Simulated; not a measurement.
The cell of CsCdF₃ in space group Pm-3m. The cell is taken from the end point of a relaxation with the program, DFT PBEsol, scalar-relativistic, plane waves, PAW.

```
Cs Cd F
1.0
     4.46248    0.00000    0.00000
     0.00000    4.46248    0.00000
     0.00000    0.00000    4.46248
Cs Cd F
1 1 3
Direct
  0.00000 0.00000 0.00000
  0.50000 0.50000 0.50000
  0.00000 0.50000 0.50000
  0.50000 0.00000 0.50000
  0.50000 0.50000 0.00000
```

Question: Take as void every point where the procrystal density (the sum of the densities of spherically averaged neutral Hartree-Fock atoms) is below 0.005 e/bohr³. From Rb on the atoms have core potentials, so only their outer electrons count. What do the voids look like?

Answer: The voids take about 3.1 % of the cell (2.7 Å³ of 88.9 Å³) and are bounded by about 16 Å² of surface per cell. They are isolated pockets that do not connect across cells.

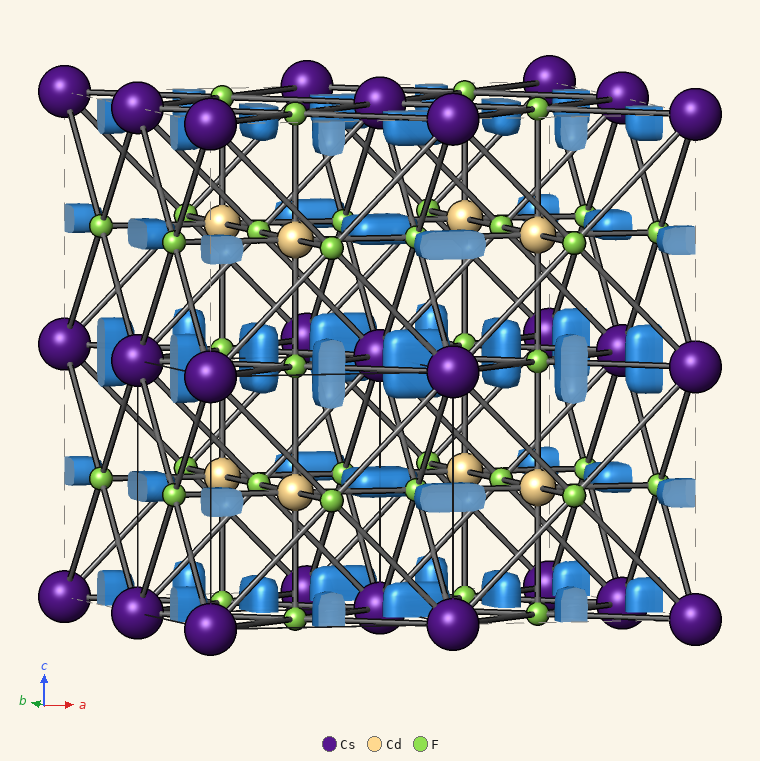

The voids drawn in 2×2×2 cells, view from a free direction. Pale faces close the region where the drawn box cuts it.

A run of the PBEsol cell relaxation behind this (5 atoms in its input) took 6 s (wall time) on 2 threads of AMD EPYC 7R43 (Zen 3), with a peak memory of 0.47 GiB. The host was shared, and the program was a development build.
